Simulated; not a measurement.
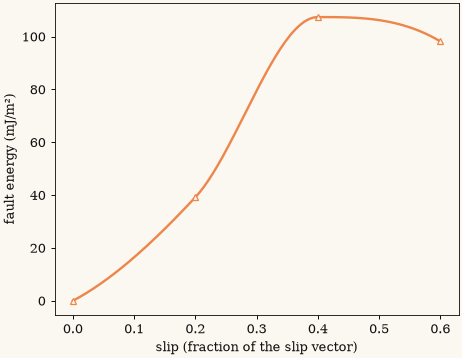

The figure shows the fault energy against slip for Sn, space group I4/mmm (No. 139).

Structure:
```yaml
crystal:
  lattice:
    - [-1.75441, 1.75461, -2.16749]
    - [-1.75441, -1.75461, 2.16749]
    - [0.00000, 7.01845, 8.66996]
  atoms:
    - { symbol: Sn, position: [0.00000, 0.00000, 0.87500] }
    - { symbol: Sn, position: [0.50000, 0.50000, 0.12500] }
    - { symbol: Sn, position: [0.00000, 0.00000, 0.37500] }
    - { symbol: Sn, position: [0.50000, 0.50000, 0.62500] }
```

Method: rigid slide of a crystal across a plane by tilting cell vector c, one fault a cell, unrelaxed, by plane-wave density functional theory with PAW datasets, free energies less that of the undisturbed cell; scalar-relativistic. Level: PBE with D3(BJ), no spin polarisation.

wave cutoff 420 eV; k mesh 20×20×6; occupations Gaussian; smearing width 0.15 eV; k shift (0, 0, 0) (mesh steps); start relaxed; height of the cut 0 (fraction of cell vector c); slip vector (1, 0) (multiples of cell vectors a and b).

From this curve and the settings, what does the calculation give for the shear traction at the same points?

The shear traction goes from 0.03 GPa at slip 0.0 to −0.76 GPa at 0.6, not monotonically, with a high of 1.09 GPa at 0.2.

| slip (fraction of the slip vector) | shear traction (GPa) |
| --- | --- |
| 0.0 | 0.03 |
| 0.2 | 1.09 |
| 0.4 | 0.63 |
| 0.6 | −0.76 |

Timing: 4 of the runs behind this (PBE+D3(BJ) single point; inputs of 4 atoms) took 54 s to 2.4 min of wall time each, on 2 threads of Arm Neoverse V2. Launch command: `dft run input.yaml --threads 2 --pin off --max-ram 5120MiB --backend cpu --events-out ev --progress --plain --runs-dir out`. The hosts were shared, and the program was a development build.
